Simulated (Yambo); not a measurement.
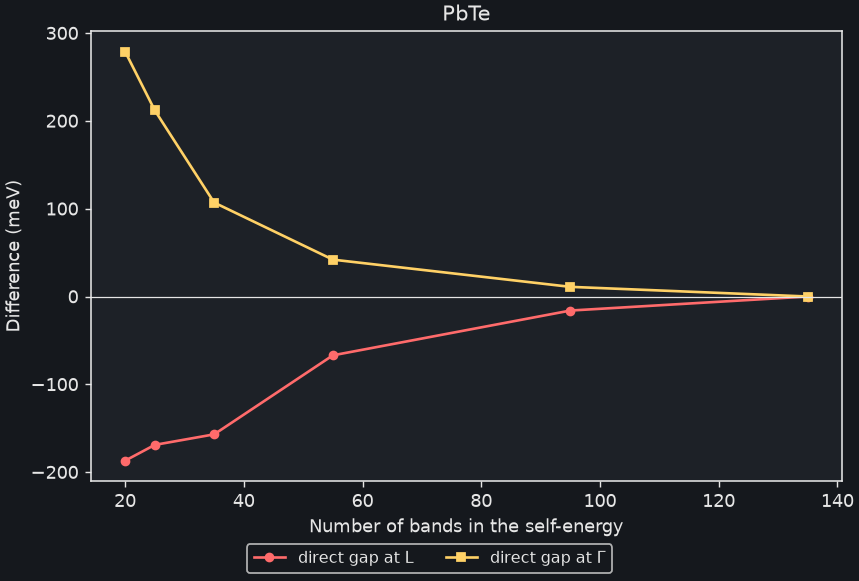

G0W0 gaps of rocksalt PbTe, space group Fm-3m (No. 225), 2 atoms in the primitive cell (cubic a = 6.462 Å) as the number of bands in the self-energy is raised, all else fixed. The plot shows differences from the last run. Method: PBE, PseudoDojo 0.4.1 SR PBE standard, no spin polarisation, no spin-orbit coupling, 4×4×4 k mesh, 1088 eV cutoff, fixed occupations (Yambo 5.3.0); in the last run, G0W0 with frequency dependence of W plasmon pole, bands in the response 135, bands in the self-energy 135, cutoff of the response matrix 6 Ry and cutoff of exchange and Vxc 80 Ry.

Q: Which number of bands in the self-energy is enough for 10 meV?

A: The direct gap at L starts −187 meV from the last run and still moves by 16 meV in the last step, from 95 to 135. The direct gap at Γ starts +279 meV from the last run and still moves by 11 meV in the last step, from 95 to 135. This holds at the response cutoff of these runs; a larger one needs more bands.

| number of bands in the self-energy | direct gap at L (eV) | direct gap at Γ (eV) |
| --- | --- | --- |
| 20 | 0.897 | 6.192 |
| 25 | 0.915 | 6.125 |
| 35 | 0.927 | 6.020 |
| 55 | 1.017 | 5.955 |
| 95 | 1.068 | 5.924 |
| 135 | 1.084 | 5.913 |

The k mesh is coarse (spacing up to 0.42 Å⁻¹), so the values aren't converged. The potentials hold a filled d shell without the s and p states of that shell, which can shift GW and Hartree-Fock gaps by tenths of an eV. Spin-orbit coupling is left out, which matters for Pb and Te. The settings that aren't varied aren't converged either.

Time and hardware: 6 timed runs behind this (inputs of 2 atoms) needed 15 s to 6.2 min of wall time each (median 24 s), on one thread of Arm Neoverse V1. The hosts were shared with other jobs. The ground-state runs before Yambo's aren't counted.
